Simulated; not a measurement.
# BaSbPt: what the fields show

Input file:

```
crystal:
  lattice:
    - [4.5679976171, 0.0, 0.0]
    - [-2.2839988085, 3.9560019808, 0.0]
    - [0.0, 0.0, 4.98640666]
  atoms:
    - { symbol: Ba, position: [0.0, 0.0, 0.0] }
    - { symbol: Sb, position: [0.66666667, 0.33333333, 0.5] }
    - { symbol: Pt, position: [0.3281612403, 0.6521368492, 0.4862446036] }
basis:
  ecutwfc: 420
kpoints:
  mp_grid: { grid: [9, 9, 8] }
hamiltonian:
  xc: pbesol
scf:
  occupations: { method: gaussian, width: 0.1 }
output:
  forces: true
  stress: true
  eigenvalues: true
  write_density: true
  write_potential: true
  elf: true
  volumetric_format: npy
```

Run with:

```sh
dft run input.yaml --threads 1 --pin off --max-ram 1331MiB --backend cpu --events-out ev --progress --plain --runs-dir out
```

Below, planes, directions and counts refer to the standardised cell (a = 7.91 Å, b = 4.57 Å, c = 4.99 Å, α = 90.00°, β = 90.00°, γ = 90.00°).

Space group P1; a structure from a database of computed crystals, not necessarily the ambient phase; changed on purpose from its base cell (one atom moved); not relaxed (largest force 0.4 eV/Å); computed pressure about −2 GPa in this cell; computed without spin polarisation.

The calculation used DFT PBEsol, scalar-relativistic, plane waves, PAW.

The density is the valence pseudo-density of a PAW calculation; it isn't the true density close to the nuclei.

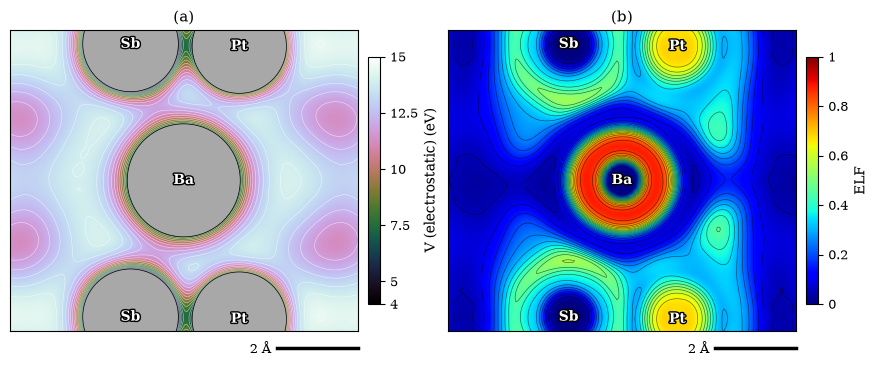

Figure 1. (a) electrostatic potential (local pseudopotential plus Hartree) felt by an electron; (b) ELF on the (011) plane of the standardised cell. Grey discs cover the atomic cores in the potential map.

Describe what can be read from this map.

The plane passes through Ba, Sb and Pt nuclei.
Ba–Sb (3.63 Å): the ELF peaks at about 0.55 in the valence shell of Sb, 1.4 Å from its nucleus, and drops to about 0.10 between the two atoms: no shared electron pair shows on this line.
Sb–Pt (2.70 Å): the ELF is about 0.40 at the midpoint: no localised pair shows between them.
Ba–Pt (3.60 Å): the ELF is about 0.15 at the midpoint: no localised pair shows between them.
Ba–Pt (3.70 Å): the ELF is about 0.10 at the midpoint: no localised pair shows between them.
The features right at Ba and Pt lie inside the PAW spheres, where the map follows smoothed inner orbitals and isn't to be read closely.
Outside the cores the potential energy rises away from the atoms and is highest about 2.0 Å from the nearest atoms; its zero is arbitrary.

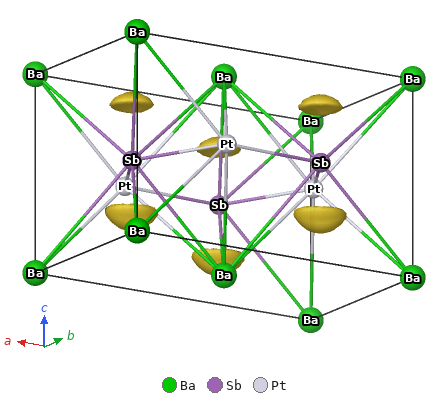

Figure 2. Isosurface of the electron localisation function at 0.65 (yellow), seen at an oblique angle. Only the valence region is drawn (cores and ρ < 0.01 e/Å³ removed). Sticks mark near contacts.

What do the ELF domains correspond to?

The ELF exceeds this value in four pockets between the atoms, centred on no nucleus (multi-centre or interstitial), counted in one cell of 6 atoms. Any copies at cell faces, edges or corners count once.


Sb–Pt (2.60 Å): the ELF is about 0.40 at the midpoint. Ba–Pt (3.54 Å): the ELF is about 0.15 at the midpoint (no localised pair shows between them).

Does the calculation give a band gap?

It has no gap at the Fermi level in this calculation.

The PBEsol single point behind this (3 atoms in its input) took 2 min (wall time) on one thread (processor not recorded). The program was a development build.
